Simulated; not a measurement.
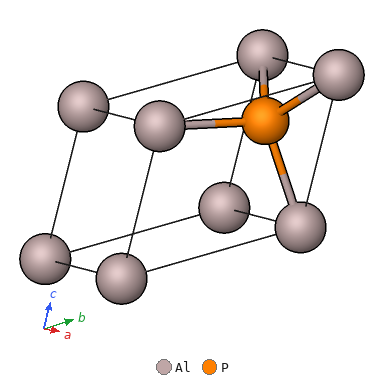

System: a slab cut from AlP (slab content Al₁₀P₉), space group F-43m (No. 216). The picture shows the bulk cell.

Starting cell:
```xyz
2
Lattice="0.0000 2.7352 2.7352 2.7352 0.0000 2.7352 2.7352 2.7352 0.0000" Properties=species:S:1:pos:R:3 pbc="T T T"
Al    0.0000    0.0000    0.0000
P     4.1028    4.1028    4.1028
```

Calculation: spacing and rumpling of the atomic planes of a slab cut from the relaxed bulk cell along the Miller plane (conventional indices), bottom to top, after all atoms relax, plane waves with PAW datasets, Γ-centred k mesh. Level: PBEsol, no spin polarisation.

space group in which the indices count 216; Miller index h 2; Miller index k 1; Miller index l 0; top plane Al; bottom plane Al; planes 19; surface cell (1, 1); slab thickness as cut 11.01 Å; vacuum 15 Å; surface area 33.46 Å²; surface a 5.47 Å; surface b 6.7 Å; surface angle 114.1 °; slab atoms 19; wave cutoff 420 eV; k mesh 6×5×1; occupations Gaussian; smearing width 0.05 eV; boundary dipole corrected.

What does the calculation give for the spacing change of each pair of planes? The cases: 1–2; 2–3; 3–4; 4–5; 5–6; 6–7; 7–8; 8–9; 9–10; 10–11; 11–12; 12–13; 13–14; 14–15; 15–16; 16–17; 17–18; 18–19.

The least value, −0.927 Å, is that of 18–19, and the largest, 0.231 Å, that of 17–18. In rising order: 18–19 (−0.927), 1–2 (−0.923), 16–17 (−0.116), 3–4 (−0.109), 7–8 (−0.081), 12–13 (−0.079), 4–5 (−0.065), 15–16 (−0.059), 13–14 (−0.045), 6–7 (−0.043), 10–11 (−0.024), 9–10 (−0.021), 8–9 (0.082), 11–12 (0.083), 14–15 (0.183), 5–6 (0.184), 2–3 (0.227), 17–18 (0.231), in Å. The spacing to next, in Å, is −0.311 for 1–2, 0.838 for 2–3, 0.502 for 3–4, 0.547 for 4–5, 0.796 for 5–6, 0.569 for 6–7, 0.531 for 7–8, 0.693 for 8–9, 0.591 for 9–10, 0.587 for 10–11, 0.695 for 11–12, 0.532 for 12–13, 0.567 for 13–14, 0.795 for 14–15, 0.553 for 15–16, 0.495 for 16–17, 0.843 for 17–18 and −0.315 for 18–19. The content of the two planes is Al and P for 1–2, P and Al for 2–3, Al and P for 3–4, P and Al for 4–5, Al and P for 5–6, P and Al for 6–7, Al and P for 7–8, P and Al for 8–9, Al and P for 9–10, P and Al for 10–11, Al and P for 11–12, P and Al for 12–13, Al and P for 13–14, P and Al for 14–15, Al and P for 15–16, P and Al for 16–17, Al and P for 17–18 and P and Al for 18–19.

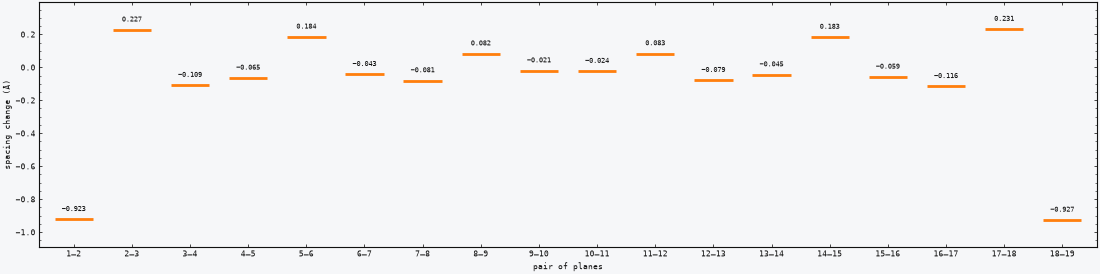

Keep in mind: polar or open-shell cut of an insulator, not reconstructed; the slab's middle relaxes too.

Wall times: PBEsol cell relaxation (2 atoms), 11 s on one thread; PBEsol single point (2 runs, 2 to 19 atoms), 3.4 to 62 s each on 1 to 2 threads; PBEsol relaxation (19 atoms), 9.8 min on 2 threads. They ran on Arm Neoverse N1 or Arm Neoverse V2 (where recorded). The times give a sense of scale, and aren't a controlled comparison. Some hosts were shared, so the times are rough. The program was a development build.
